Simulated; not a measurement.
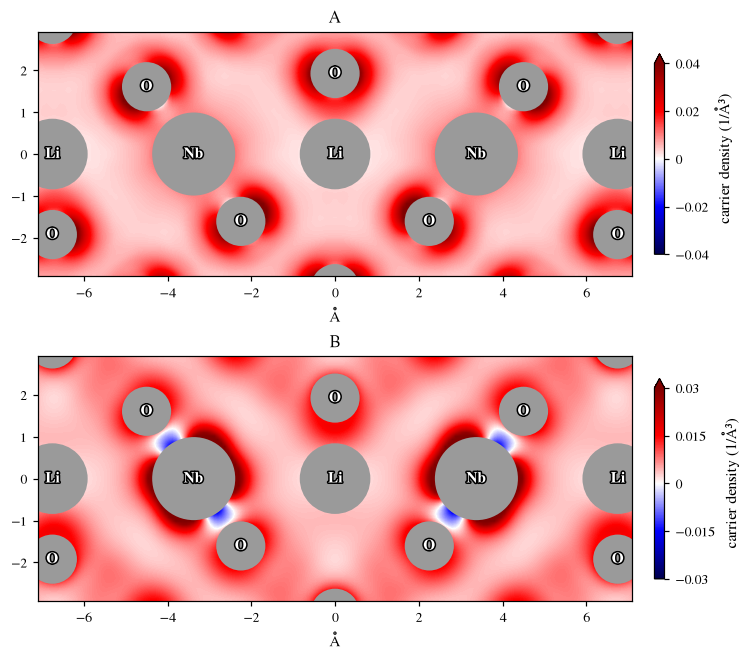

LiNbO$_{3}$, doped once with holes and once with electrons (0.5 e in the calculation's cell of 10 atoms, uniform background, atoms fixed). Each panel shows the carrier's density (positive where it sits) on the (11̄0) plane of the conventional cell; grey discs cover the cores. Cores are masked to 0.8 Å (Li), 1.0 Å (Nb) and 0.6 Å (O).

Space group R-3c; the calculation finds a residual pressure of about 10 GPa at this fixed cell.

These are results of an electronic-structure code, DFT PBE, scalar-relativistic, plane waves, PAW, not measurements.

> Tell the hole from the electron.

A is the hole: outside the cores it is densest at the edge of the masked core of O; it divides as O about 85 %, Nb about 10 % and Li little. B is the electron: outside the cores it is densest at the edge of the masked core of Nb; it divides as O about 65 %, Nb about 35 % and Li little. Shares are sums over atomic cells sized by the Bader volumes, which fill under 10 % (Li), 15 % (Nb) and 75 % (O) of the cell, so only an excess over these marks a preference; they are shares of the net change, screening included, and the band-edge orbitals themselves can be more concentrated.

Run times: 26 s (hole) and 27 s (electron), on 2 threads of Intel(R) Xeon(R) 6975P-C (Granite Rapids) (shared host).
